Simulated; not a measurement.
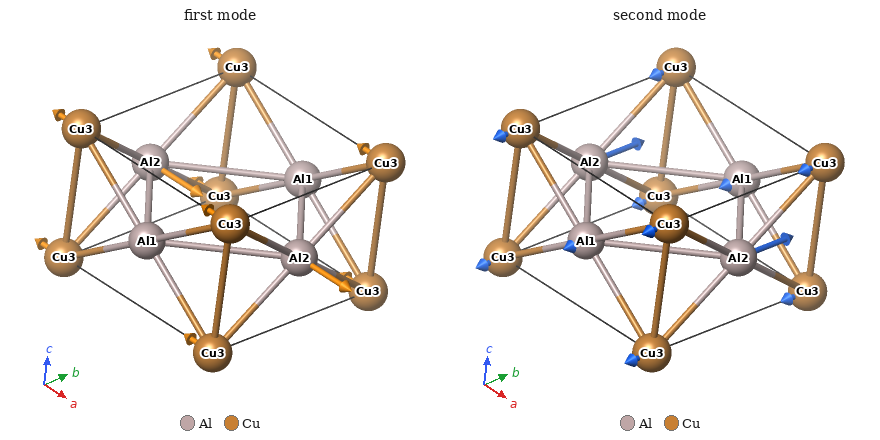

The system is Al₂Cu (P4/mmm, No. 123; 3 atoms in the cell); the picture shows the reference structure; its two panels give the patterns of the first and the second mode as arrows. The energy is mapped over two normal modes frozen in (zone-centre modes of the 3-atom cell of this scan). Coordinates scanned: (1) amplitude of mode 4 (149 cm⁻¹), largest displacement; (2) amplitude of mode 9 (353 cm⁻¹), largest displacement. Nothing is relaxed (the cell and all other modes fixed). Grid: 7 × 7 points; 16 points were computed and 33 follow by symmetry. Points are written as (first, second). Energies: eV per cell, counted from the lowest grid point. All numbers below come from an electronic-structure code, DFT PBEsol, scalar-relativistic, plane waves, PAW. Settings: cutoff 520 eV, k-mesh 10×10×14 in the order of the run's cell vectors, gaussian smearing 0.15 eV, no spin polarisation.

Its coordinates:

```xyz
3
Lattice="4.0842 0.0000 0.0000 0.0000 4.0842 0.0000 0.0000 0.0000 2.8459" Properties=species:S:1:pos:R:3 pbc="T T T"
Al    2.0421    0.0000    1.4229
Al    0.0000    2.0421    1.4229
Cu    0.0000    0.0000    0.0000
```

Range: amplitude of mode 4 (149 cm⁻¹), largest displacement from −0.445 to 0.445 Å; amplitude of mode 9 (353 cm⁻¹), largest displacement from −0.136 to 0.136 Å.

Predict the map.

Answer. The lowest grid point is at (0.000 Å, 0.000 Å). No other kind of well shows on this grid. The highest grid point, (−0.445 Å, −0.136 Å), lies 0.505 eV above the lowest.

```csv
"second ↓, first →",−0.445,−0.297,−0.148,0.000,0.148,0.297,0.445
0.136,0.505,0.296,0.186,0.152,0.186,0.296,0.505
0.091,0.417,0.212,0.101,0.067,0.101,0.212,0.417
0.045,0.365,0.161,0.051,0.017,0.051,0.161,0.365
0.000,0.348,0.145,0.034,0.000,0.034,0.145,0.348
−0.045,0.365,0.161,0.051,0.017,0.051,0.161,0.365
−0.091,0.417,0.212,0.101,0.067,0.101,0.212,0.417
−0.136,0.505,0.296,0.186,0.152,0.186,0.296,0.505
```

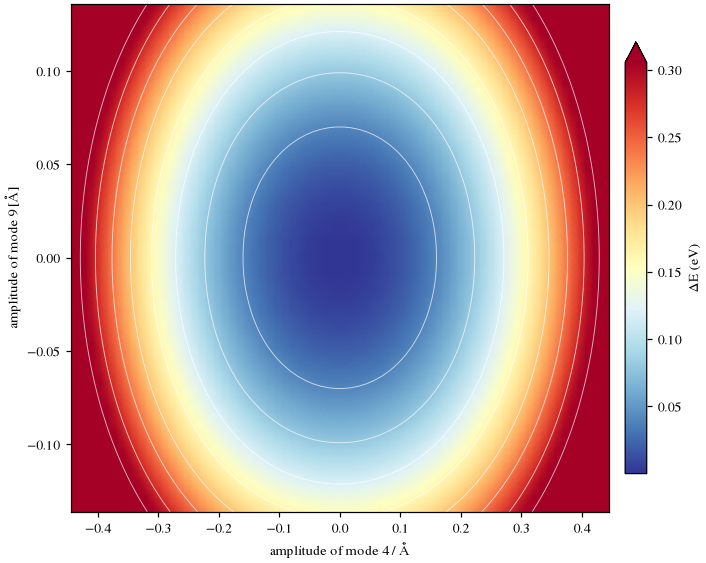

The picture shows a smooth colour map with a few white contour lines, one colour for all values above the top of the scale. Between grid points the surface is interpolated.

Each point was launched as `dft run input.yaml --threads 2 --pin off --max-ram 4096MiB --backend cpu --events-out ev --progress --plain --runs-dir out`. Time for the 16 points that were run: 11 min on 2 threads of Arm Neoverse N1, on a shared host.

PAW datasets: the set soft_1.
